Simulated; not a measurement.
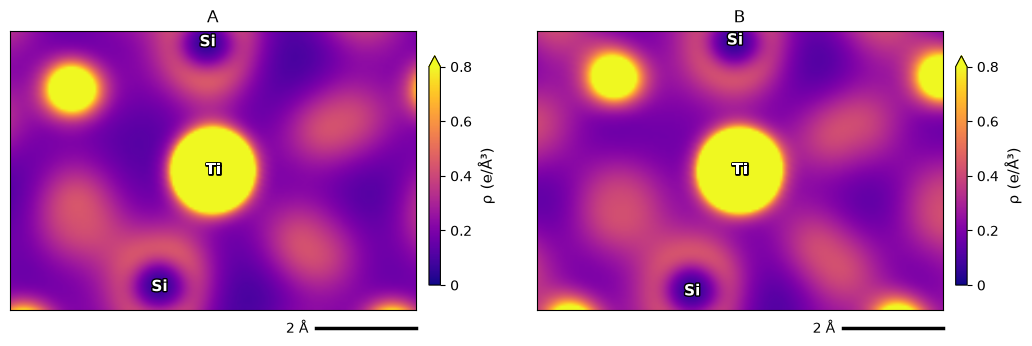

TiSi2. The valence charge density (pseudo) of two cells that differ in size and shape, on the (101) plane of each (indices in the axes of the calculation cell), at one length scale and on one colour scale; one has 13.8 and the other 14.9 Å³ an atom.

Space group Cmcm; a cell that goes back to a database of computed crystals (as listed there, or changed since), not necessarily the ambient phase; computed without spin polarisation.

All numbers below come from DFT PBEsol, scalar-relativistic, plane waves, PAW.

The larger cell:

```
Ti Si
1.0
     1.89921   -7.20805    0.00000
     1.89921    7.20805    0.00000
     0.00000    0.00000    3.27117
Ti Si
2 4
Direct
  0.89752 0.10248 0.75000
  0.10248 0.89752 0.25000
  0.55999 0.44001 0.75000
  0.44001 0.55999 0.25000
  0.24972 0.75028 0.75000
  0.75028 0.24972 0.25000
```

The smaller cell: a = 6.626 Å, b = 6.626 Å, c = 3.840 Å, α = 90.00°, β = 90.00°, γ = 150.48°.

Which is the denser cell? Describe the effect of the change.

Panel B is the smaller cell, by 7 % in volume. From the larger cell to the smaller, one Ti–Si contact goes from 2.58 to 2.61 Å, and the density at its midpoint from 0.32 to 0.3 e/Å³; the pressure goes from −4.9 to 0.1 GPa.

Timing: two timed runs behind this (PBEsol single point; inputs of 6 atoms) needed 18 s of wall time each, on 2 threads of Intel Xeon 6975P-C (Granite Rapids). Launch command: `dft run input.yaml --threads 2 --pin off --max-ram 5120MiB --backend cpu --events-out ev --progress --plain --runs-dir out`. The hosts were shared, so the times are rough. The program was a development build.
